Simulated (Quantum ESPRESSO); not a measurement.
**Energy of ZnO along an even scaling of the cell**

System: ZnO (F-43m, 2 atoms in the cell).
Method: Kohn-Sham DFT of a periodic cell, PBE, SSSP 1.3 efficiency PBE, no spin polarisation (Quantum ESPRESSO 7.5).

The 7 runs differ only in the geometry, by an even scaling of the cell at fixed fractional positions. The structure derives from an entry of the Crystallography Open Database.

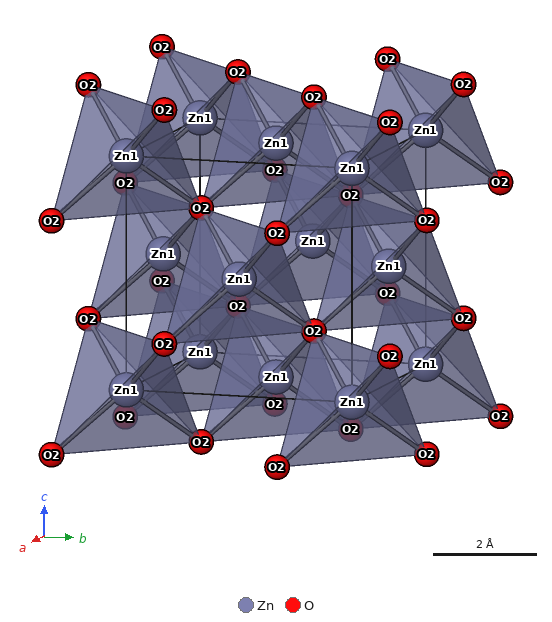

Figure 1. The structure of run 4 (polyhedral view of the cell 4 times as large as that of the calculation, set on its symmetry axes, seen slightly off an axis; polyhedra are completed across the faces of the cell; atoms are numbered from 1 in the order of the input).

## Input of run 4
```
&CONTROL
  calculation = 'scf'
  prefix = 'pwscf'
  outdir = './tmp'
  pseudo_dir = './pseudo'
  tprnfor = .true.
  tstress = .true.
  disk_io = 'nowf'
/
&SYSTEM
  ibrav = 0
  nat = 2
  ntyp = 2
  ecutwfc = 55
  ecutrho = 440
  nbnd = 20
  occupations = 'smearing'
  smearing = 'fd'
  degauss = 0.00367493
/
&ELECTRONS
  conv_thr = 4d-10
  electron_maxstep = 120
  mixing_beta = 0.5
/
ATOMIC_SPECIES
Zn    65.3800 Zn_pbe_v1.uspp.F.UPF
O     15.9990 O.pbe-n-kjpaw_psl.0.1.UPF
CELL_PARAMETERS angstrom
   0.0000000000    2.3145000000    2.3145000000
   2.3145000000    0.0000000000    2.3145000000
   2.3145000000    2.3145000000    0.0000000000
ATOMIC_POSITIONS crystal
Zn     0.0000000000    0.0000000000    0.0000000000
O      0.7500000000    0.7500000000    0.7500000000
K_POINTS automatic
10 10 10 0 0 0
```

Command:
```bash
OMP_NUM_THREADS=1 pw.x -in pw.in > pw.out
```

Run 6 differs from it as follows:
```diff
-   0.0000000000    2.3145000000    2.3145000000
-   2.3145000000    0.0000000000    2.3145000000
-   2.3145000000    2.3145000000    0.0000000000
+   0.0000000000    2.3449574401    2.3449574401
+   2.3449574401    0.0000000000    2.3449574401
+   2.3449574401    2.3449574401    0.0000000000
```

## Results, with one run withheld

| run | volume per atom (Å³) | free energy per atom, from the lowest run given (meV) | pressure (GPa) | gap on the mesh (eV) |
| --- | --- | --- | --- | --- |
| 1 | 11.655 | 17.59 | 8.23 | 0.71 |
| 2 | 11.903 | 7.03 | 4.89 | 0.69 |
| 3 | 12.151 | 1.31 | 1.91 | 0.66 |
| 4 | 12.399 | 0.00 | −0.77 | 0.63 |
| 5 | 12.647 | 2.62 | −3.16 | 0.60 |
| 6 | 12.895 | ? | ? | ? |
| 7 | 13.142 | 18.02 | −7.23 | 0.55 |

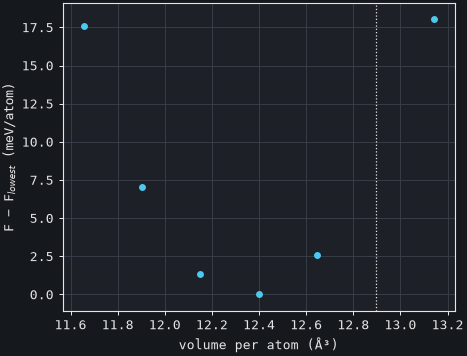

Figure 2. Free energy per atom of the runs given; the dotted line marks run 6.

Fit the runs given and predict run 6.

A cubic polynomial in V^(−2/3) (the Birch–Murnaghan form), fitted to the 6 runs given, misses them by at most 0.01 meV per atom. With x = V^(−2/3) − 0.18767 Å⁻², it reads F = 0.033345 + 350.11 x + 3.1971e+05 x² + 3.1664e+05 x³ (meV per atom). At run 6 it gives 8.75 meV per atom, and the run itself gives 8.75. The slope of the fit gives a pressure −dF/dV of −5.03 GPa there, and the run prints −5.30 GPa. The two needn't agree exactly: the fit is approximate, and the printed stress is taken on a finite basis. The fit has its minimum at 12.354 Å³ per atom, where V d²F/dV² gives 129 GPa: the bulk modulus at this level, since symmetry fixes the shape and the positions. The gap on the mesh goes, without turning, from 0.71 eV in run 1 to 0.55 eV in run 7; run 6 has 0.57 eV. These are gaps of this functional on this mesh, which can miss the band edges; they aren't the measured gap.

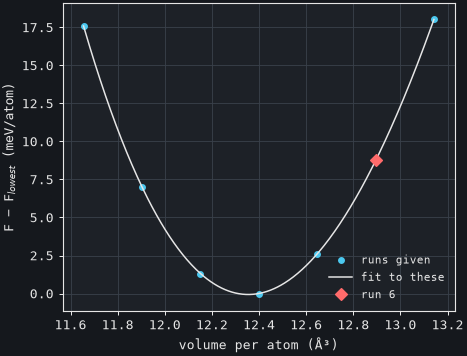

Figure 3. The fit and the withheld run.

## Some lines of the output (run 6)
```
[...]
     number of k points=    47  Fermi-Dirac smearing, width (Ry)=  0.0037
     total energy              =    -503.11360349 Ry
     total energy              =    -503.24011028 Ry
     total energy              =    -503.28335384 Ry
     total energy              =    -503.28381848 Ry
     total energy              =    -503.28391902 Ry
     total energy              =    -503.28392279 Ry
     total energy              =    -503.28392322 Ry
     total energy              =    -503.28392326 Ry
     the Fermi energy is     7.8905 ev
!    total energy              =    -503.28392326 Ry
     The total energy is F=E-TS. E is the sum of the following terms:
     Computing stress (Cartesian axis) and pressure
          total   stress  (Ry/bohr**3)                   (kbar)     P=      -53.03
```

Timing: 7 timed runs behind this (PBE single point; inputs of 2 atoms) took 19 to 23 s of wall time each (median 20 s), on one thread of Intel Xeon Platinum 8375C (Ice Lake). The hosts were shared, so the times are rough.
